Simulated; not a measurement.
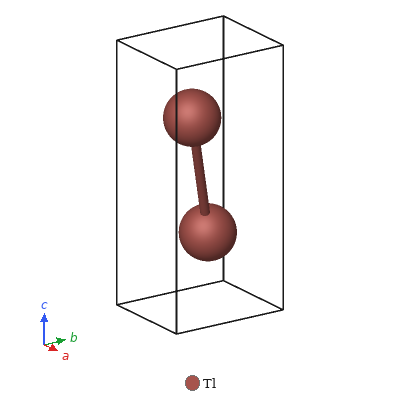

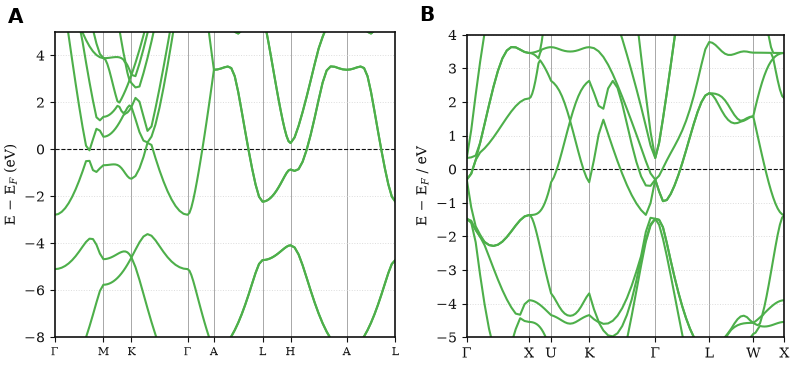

The first picture shows a structure, the second two computed band structures of different materials (energies from the Fermi level, put mid-gap where there is a gap). The structure was calculated with DFT, LDA, all-electron LAPW, scalar-relativistic, no spin polarisation.

### Which plot belongs to the structure shown?

A. The structure is Tl, space group P6_3/mmc (No. 194), 2 atoms in the cell, and the calculation gives a metal. The other plot: B is NbC, space group Fm-3m (No. 225), 2 atoms in the cell (PBEsol, metal).

Cost: of two timed runs behind this, the shorter took 11 s of wall time and the longer 51 s, on one thread of AMD EPYC 9R45 (Zen 5) or Arm Neoverse V2. Shared hosts; development build.
